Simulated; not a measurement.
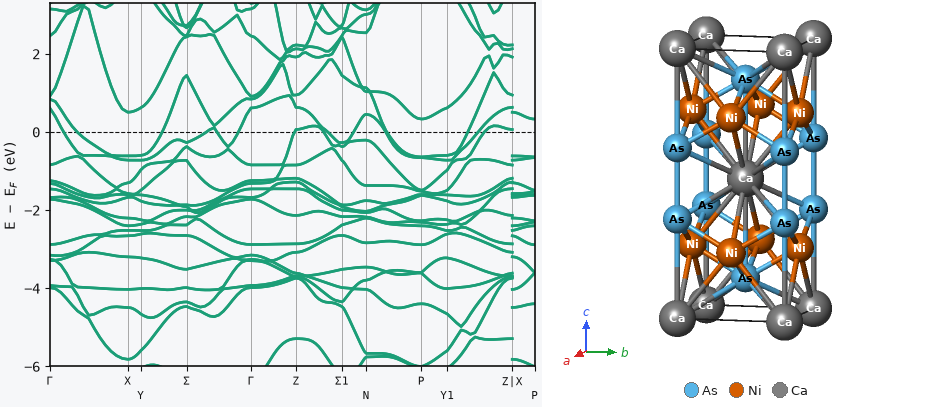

Band structure, beside the structure. Energies are counted from the Fermi level.

Input of the run:

```yaml
crystal:
  lattice:
    - [-2.0284436171, 2.0284436171, 4.9731186987]
    - [2.0284436171, -2.0284436171, 4.9731186987]
    - [2.0284436171, 2.0284436171, -4.9731186987]
  atoms:
    - { symbol: As, position: [0.6321982, 0.6321982, 0.0] }
    - { symbol: As, position: [0.3678018, 0.3678018, 0.0] }
    - { symbol: Ni, position: [0.25, 0.75, 0.5], spin: 1.0, spin_axis: [0.707, 0.707, 0.0] }
    - { symbol: Ni, position: [0.75, 0.25, 0.5], spin: 1.0, spin_axis: [0.707, 0.707, 0.0] }
    - { symbol: Ca, position: [0.0, 0.0, 0.0] }
hamiltonian:
  xc: lda
  pseudopotentials: { kind: paw_fr }
magnetization:
  noncollinear: true
  spin_orbit: true
kpoints:
  mp_grid: { grid: [9, 9, 9] }
  band_path:
    path:
      - [[0.0, 0.0, 0.0], [0.0, 0.0, 0.5], [-0.0831837002, 0.0831837002, 0.5], [-0.2915918501, 0.2915918501, 0.2915918501], [0.0, 0.0, 0.0], [0.5, 0.5, -0.5], [0.2915918501, 0.7084081499, -0.2915918501], [0.0, 0.5, 0.0], [0.25, 0.25, 0.25], [0.5, 0.5, -0.0831837002], [0.5, 0.5, -0.5]]
      - [[0.0, 0.0, 0.5], [0.25, 0.25, 0.25]]
    npoints: 14
scf:
  occupations: { method: fermi_dirac, width: 0.05 }
  n_extra_bands: 12
output:
  forces: true
  stress: true
  eigenvalues: true
  fatbands: true
```

System: CaNi2As2, space group I4/mmm (No. 139), 5 atoms in the primitive cell.

Computed with an electronic-structure code: LDA, built-in PAW, non-collinear spin, ferromagnetic start that ends with little or no moment, spin-orbit coupling, 9×9×9 k mesh, 420 eV cutoff, Fermi-Dirac smearing of 0.05 eV.

Is there a gap at the Fermi level?

A metal: 6 spinor bands cross the Fermi level along this path (the two partners of a degenerate pair count as two).

Which levels at P lie nearest to the Fermi level?

At P the nearest levels lie 0.64 eV below and 0.33 eV above the Fermi level.

On which lines of the path do bands cross the Fermi level?

Bands cross the Fermi level on Γ–X, Y–Σ, Σ–Γ, Γ–Z, Z–Σ1, Σ1–N, N–P and Y1–Z, and not on X–Y, P–Y1 and X–P.

The PAW data sets were made with another functional. The cell is at −6 GPa in this functional. The cell is a database's computed one. In reduced coordinates of the cell that was run, X is (0, 0, 0.5), Y is (−0.083, 0.083, 0.5), Σ is (−0.292, 0.292, 0.292), Z is (0.5, 0.5, −0.5), Σ1 is (0.292, 0.708, −0.292), N is (0, 0.5, 0), P is (0.25, 0.25, 0.25) and Y1 is (0.5, 0.5, −0.083).

Timing: the LDA band structure with spin-orbit coupling behind this (5 atoms in its input) needed 16 min of wall time on 2 threads of Arm Neoverse N1, with a peak memory of 1.7 GiB. The command was `dft run input.yaml --threads 2 --pin off --max-ram 5120MiB --backend cpu --events-out ev --progress --plain --runs-dir out`. The host was shared, so the time is rough. The program was a development build.
